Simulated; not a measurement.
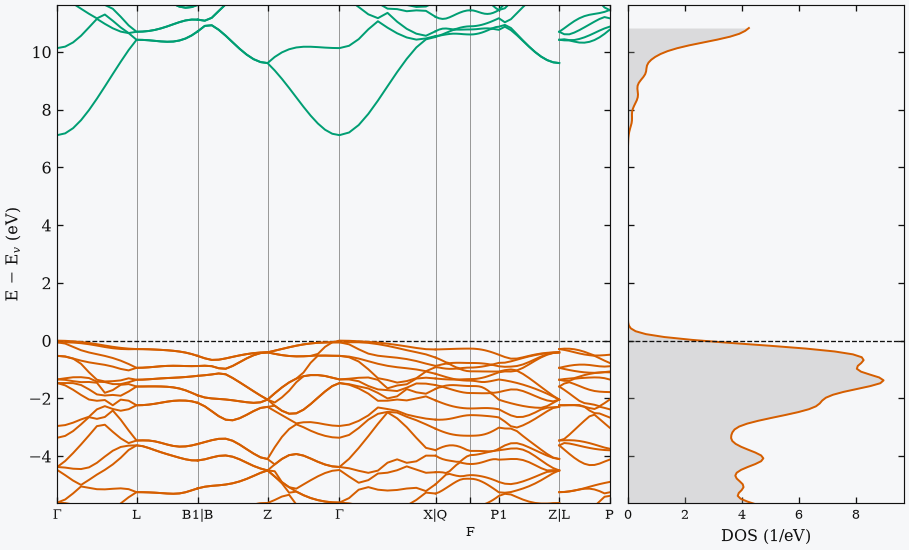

Band structure and density of states. Energies are counted from the top of the valence band. The DOS curve is built from the levels of the k mesh with Gaussians 0.55 eV wide, which also blur the band edges; ripples of that width can come from the mesh.

Q: Which of these calculations gave it?
A. bcc Sb, space group Im-3m, 1 atom in the primitive cell (cubic a = 3.743 Å); LDA
B. fcc Pt, space group Fm-3m, 1 atom in the primitive cell (cubic a = 3.922 Å); PBE+SOC
C. corundum-type Al2O3, space group R-3c (No. 167), 10 atoms in the primitive cell (a = 4.760 Å, c = 12.996 Å (hexagonal axes)); r2SCAN

A: C. The material is gapped. The gap along this path is 7.12 eV and direct: both edges lie at Γ. The top valence level at Γ is a single band, not degenerate (spin aside). The next level lies only 0.06 eV lower. The top valence band spans 0.7 eV and the lowest conduction band 3.8 eV. A rhombohedral lattice: the path Γ–L–B1|B–Z–Γ–X|Q–F–P1–Z|L–P runs through the special points of its Brillouin zone.

Method: r2SCAN, built-in PAW, no spin polarisation, no spin-orbit coupling, 7×7×7 k mesh, 500 eV cutoff, Fermi-Dirac smearing of 0.05 eV.

The PAW data sets were made with another functional. LDA, GGA and most meta-GGA functionals understate gaps. In reduced coordinates of the cell that was run, L is (0.5, 0, 0), B1 is (0.5, 0.234, −0.234), B is (0.766, 0.5, 0.234), Z is (0.5, 0.5, 0.5), X is (0.367, 0, −0.367), Q is (0.633, 0.367, 0), F is (0.5, 0.5, 0), P1 is (0.633, 0.633, 0.234) and P is (0.766, 0.367, 0.367).

Wall-clock times: PBE band structure with spin-orbit coupling, 4.5 s on 2 threads of Intel Xeon Platinum 8175M (Skylake/Cascade Lake); LDA band structure, 12 s on one thread of Intel Xeon at 2.5 GHz (Skylake/Cascade Lake); r2SCAN band structure (10 atoms), 16 s on 4 threads of Intel Xeon at 2.7 GHz. This isn't a like-for-like benchmark. The hosts were shared, so the times are rough. The program was a development build.
